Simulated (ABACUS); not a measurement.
# MnO: 7 runs along one coordinate

System: MnO (2 atoms in the cell).
Method: Kohn-Sham DFT of a periodic cell, PBEsol, PseudoDojo NC SR 0.4.1 PBEsol standard, spin-polarised (ABACUS 3.10.1).

The 7 runs differ only in the geometry, by an even scaling of the cell at fixed fractional positions. The structure derives from a Materials Project entry.

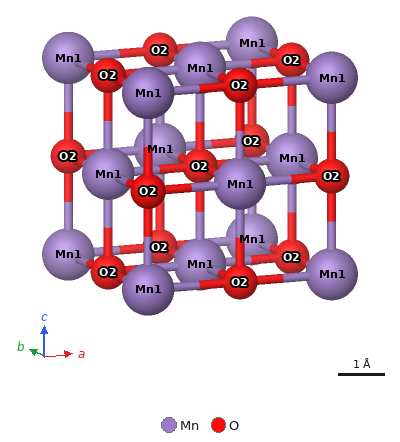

Figure 1. The structure of run 4 (ball-and-stick view of the cell 4 times as large as that of the calculation, set on its symmetry axes, seen slightly off an axis; atoms are numbered from 1 in the order of the input). An atom can appear more than once, as a periodic image.

## The input of run 4
```
INPUT_PARAMETERS
suffix              MnO
calculation         scf
basis_type          pw
pseudo_dir          ./
symmetry            1
dft_functional      pbesol
ecutwfc             97
pseudo_rcut         7
nspin               2
nbands              17
ks_solver           dav
smearing_method     fd
smearing_sigma      0.00367493
scf_thr             1e-08
scf_nmax            100
mixing_type         broyden
mixing_beta         0.4
cal_force           1
cal_stress          1
kpar                4
```

## File STRU of run 4
```
ATOMIC_SPECIES
Mn 54.9380 Mn.upf
O 15.9990 O.upf

LATTICE_CONSTANT
1.8897261246

LATTICE_VECTORS
0.0000000000 2.2239077028 2.2239077028
2.2239077028 0.0000000000 2.2239077028
2.2239077028 2.2239077028 0.0000000000

ATOMIC_POSITIONS
Direct

Mn
0.0
1
0.0000000000 0.0000000000 0.0000000000 1 1 1 mag 4

O
0.0
1
0.5000000000 0.5000000000 0.5000000000 1 1 1 mag 0
```

## File KPT of run 4
```
K_POINTS
0
Gamma
10 10 10 0 0 0
```

Command:
```bash
OMP_NUM_THREADS=1 mpirun -np 4 abacus > log
```

Lattice vectors (Å) and fractional positions of run 4:
```
   0.000000    2.223908    2.223908
   2.223908    0.000000    2.223908
   2.223908    2.223908    0.000000
Mn  0.000000  0.000000  0.000000
O   0.500000  0.500000  0.500000
```

Run 6 differs from it as follows:
```diff
-0.0000000000 2.2239077028 2.2239077028
-2.2239077028 0.0000000000 2.2239077028
-2.2239077028 2.2239077028 0.0000000000
+0.0000000000 2.2531730023 2.2531730023
+2.2531730023 0.0000000000 2.2531730023
+2.2531730023 2.2531730023 0.0000000000
```

## Results, with one run withheld

| run | volume per atom (Å³) | free energy per atom, from the lowest run given (meV) | pressure (GPa) |
| --- | --- | --- | --- |
| 1 | 10.339 | 0.00 | −0.90 |
| 2 | 10.559 | 2.60 | −2.82 |
| 3 | 10.779 | 7.44 | −4.44 |
| 4 | 10.999 | 15.08 | −6.84 |
| 5 | 11.219 | 26.06 | −9.13 |
| 6 | 11.439 | ? | ? |
| 7 | 11.659 | 55.47 | −12.20 |

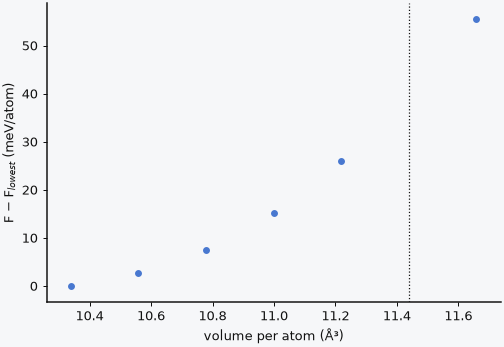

Figure 2. Free energy per atom of the runs given; the dotted line marks run 6.

Estimate the energy of run 6 from the others.

A cubic polynomial in V^(−2/3) (the Birch–Murnaghan form), fitted to the 6 runs given, misses them by at most 0.20 meV per atom. With x = V^(−2/3) − 0.20327 Å⁻², it reads F = 11.855 − 2958.2 x + 2.049e+05 x² − 2.7463e+06 x³ (meV per atom). At run 6 it gives 39.29 meV per atom, and the run itself gives 39.73. The slope of the fit gives a pressure −dF/dV of −10.79 GPa there, and the run prints −10.77 GPa. The fit has no minimum inside this range.

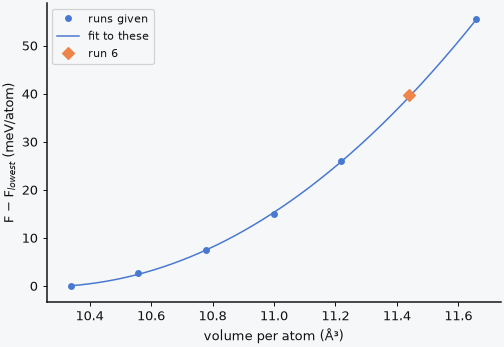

Figure 3. The fit and the withheld run.

## Some lines of the output (run 6)
```
[...]
 E_Fermi        0.8954360229         12.1830321058
 E_Fermi        0.9072607044         12.3439151510
 E_Fermi        0.9147222907         12.4454352410
 E_Fermi        0.9153584693         12.4540908946
 E_Fermi        0.9156546551         12.4581207102
 E_Fermi        0.9162972888         12.4668641894
 E_Fermi        0.9166556395         12.4717398008
 E_Fermi        0.9165672875         12.4705377102
 E_KS(sigma->0) -250.5511756673      -3408.9236296745
 E_Fermi        0.9166007219         12.4709926089
 final etot is -3408.9268686 eV
 EFERMI = 12.470992609 eV
 TOTAL-PRESSURE: -107.729060 KBAR
 !FINAL_ETOT_IS -3408.9268685801284846 eV
```

Time and hardware: 7 timed runs behind this (PBEsol equation of state; inputs of 2 atoms) took 31 to 33 s of wall time each (median 31 s), on 4 MPI ranks of Intel Xeon Platinum 8259CL (Skylake/Cascade Lake). The hosts were shared with other jobs.
